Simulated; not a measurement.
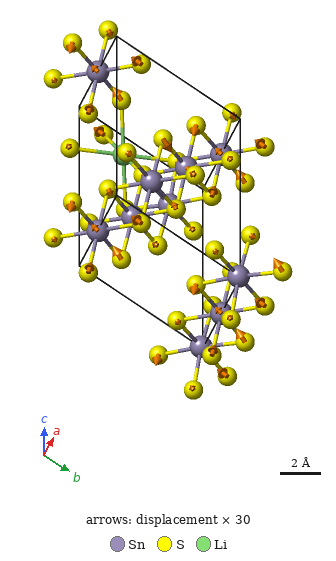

This is a relaxation of a defect cell of composition LiSn₆S₁₂ (cell charge +1). The starting structure is drawn; orange arrows show the displacements, 30 times their true length.

A ball-and-stick model of the cell of the calculation, seen from a free direction.

Case: Li interstitial, charge +1, atoms relaxed at the host's cell.

All numbers below come from DFT PBE, scalar-relativistic, plane waves, PAW.

Input
```yaml
crystal:
  lattice:
    - [-3.7031249136, 6.4140004972, 0.0]
    - [3.7031249136, 0.0, 6.8276761257]
    - [5.5546873704, 3.2070002486, -6.8276761257]
  atoms:
    - { symbol: Sn, position: [-0.004367027, -0.0116841568, 0.0061295395] }
    - { symbol: Sn, position: [0.5018501629, -0.0002338493, -0.002969784] }
    - { symbol: Sn, position: [0.3317469009, 0.3323960031, 0.3332963795] }
    - { symbol: Sn, position: [0.8349197658, 0.3342706635, 0.3333702872] }
    - { symbol: Sn, position: [0.1710336937, 0.6783508235, 0.6605371272] }
    - { symbol: Sn, position: [0.6648165037, 0.666900516, 0.6696364506] }
    - { symbol: S, position: [0.3052338611, 0.2499522656, 0.0342445964] }
    - { symbol: S, position: [0.8211705786, 0.2541267243, 0.0350155986] }
    - { symbol: S, position: [0.646625685, 0.5886093344, 0.3751228345] }
    - { symbol: S, position: [0.1484219235, 0.5902439946, 0.3671916874] }
    - { symbol: S, position: [0.4852892187, 0.9270589647, 0.7030963743] }
    - { symbol: S, position: [0.9800859233, 0.9317688538, 0.7117666102] }
    - { symbol: S, position: [0.1865807434, 0.7348978129, 0.9549000565] }
    - { symbol: S, position: [0.681377448, 0.739607702, 0.9635702923] }
    - { symbol: S, position: [0.5200409817, 0.0780573323, 0.2915438321] }
    - { symbol: S, position: [0.0182447432, 0.0764226721, 0.2994749792] }
    - { symbol: S, position: [0.3454960881, 0.4125399424, 0.6316510681] }
    - { symbol: S, position: [0.8614328056, 0.4167144011, 0.6324220702] }
    - { symbol: Li, position: [0.0833333333, 0.3333333333, 0.8333333333] }
  host:
    lattice:
      - [3.7031249136, 0.0, 0.0]
      - [-1.8515624568, 3.2070002486, 0.0]
      - [0.0, 0.0, 6.8276761257]
    atoms:
      - { symbol: Sn, position: [0.0, 0.0, 0.0] }
      - { symbol: S, position: [0.3333333333, 0.6666666667, 0.2164499894] }
      - { symbol: S, position: [0.6666666667, 0.3333333333, 0.7835500106] }
total_charge: 1
basis:
  ecutwfc: 420
  xc_grid: 2
kpoints:
  mp_grid: { grid: [3, 3, 3], shift: [0.0, 0.0, 0.0] }
hamiltonian:
  xc: pbe
scf:
  occupations: { method: gaussian, width: 0.01 }
output:
  forces: true
  stress: false
  eigenvalues: true
  charged_corrections:
    defect_position: [0.08333333, 0.33333333, 0.83333333]
    epsilon: [[16.679, 0.0, 0.0], [0.0, 16.679, 0.0], [0.0, 0.0, 3.6595]]
  write_density: true
  write_potential: true
  elf: true
  volumetric_format: npy
relax:
  adjacent_minimum: "off"
  f_tol: 0.025
  max_steps: 45
```

Launched with:
```bash
dft run input.yaml --threads 4 --pin off --max-ram 10240MiB --backend cpu --events-out ev --progress --plain --runs-dir out
```

> What did the optimiser do to the structure, and how much energy did it gain?

The energy falls by 20.4 meV per cell of the calculation in 1 accepted move (2 points after the start). The largest force component goes from 0.2 to 0.018 eV/Å. The line search rejected the trial step at point 1 of the run, counted from 0. The largest moves, 0.029 Å, are those of S7 and S18. S7 goes along [1 −3 1]. By element the largest moves are S 0.029 Å, Sn 0.016 Å. Li stays in place. The cell doesn't change. Near-neighbour distances that change, for instance: S17–Li19 2.825 → 2.852 Å, S18–Li19 2.836 → 2.861 Å, Sn2–S15 2.600 → 2.580 Å, Sn2–S13 2.640 → 2.625 Å.

Limits of the set-up: the periodic images lie only 7.4 Å apart, so the values are limited by the cell's size; the cell is charged, on a uniform background, and energies carry no finite-size correction.

A run of the PBE relaxation behind this (19 atoms in its input) took 24 s of wall time on 4 threads of Intel Xeon 6975P-C (Granite Rapids), with a peak memory of 1.6 GiB. The machine was shared, and the program was a development build.
